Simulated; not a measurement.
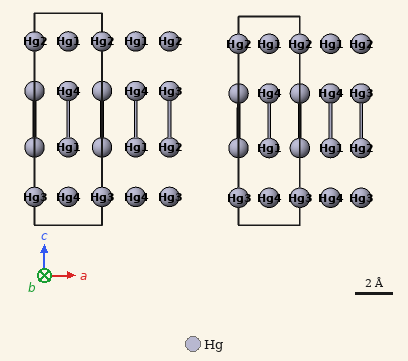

Two geometries of crystalline Hg (set up in Cmce), drawn at one scale. One is the start of a relaxation, the other its converged end. A ball-and-stick model of the larger cell on standard axes (2 times the calculation's cell), repeated 2 × 1 × 1 with one cell outlined, seen along the b axis.

All numbers below come from DFT PBE, scalar-relativistic, plane waves, PAW. Settings: plane-wave cutoff 420 eV; k-point mesh 8 × 8 × 10; occupations gaussian; smearing width 0.1 eV; no spin polarisation; cell and atoms relaxed; force threshold 0.02 eV/Å; at most 70 steps.

Which geometry has the lower energy?

The left one is the relaxed one. After 8 accepted moves (12 points after the start) the energy has fallen by 42.7 meV per cell of the calculation. Largest force component: 0.00066 eV/Å at the start, 0.00022 eV/Å at the end. Pressure: 1.26 GPa at the start and 0.01 GPa at the end. The line search rejected the trial steps at points 4, 8 of the run, counted from 0. At 2 points the geometry stayed and the basis and grid were re-selected for the new cell (energy shift of 2.6 meV per cell of the calculation at most each time). The largest moves relative to the cell, 0.026 Å, are those of Hg1, Hg2, Hg3 and Hg4. Hg3 goes along [−1 0 3]. The volume changes by +9.4 %, with a 3.389 → 3.730 Å (+10.0 %), b 5.518 → 5.403 Å (−2.1 %), c 11.526 → 11.707 Å (+1.6 %). Among the contacts that change: Hg1–Hg4 3.016 → 3.115 Å. Within 0.06 Å the space group is Fmmm at the start and Fmmm at the end; at a tighter tolerance it can be lower. Cost: 2.7 min on 2 threads of Intel(R) Xeon(R) Platinum 8375C CPU @ 2.90GHz (Ice Lake), on a shared host, peak memory 0.79 GiB.
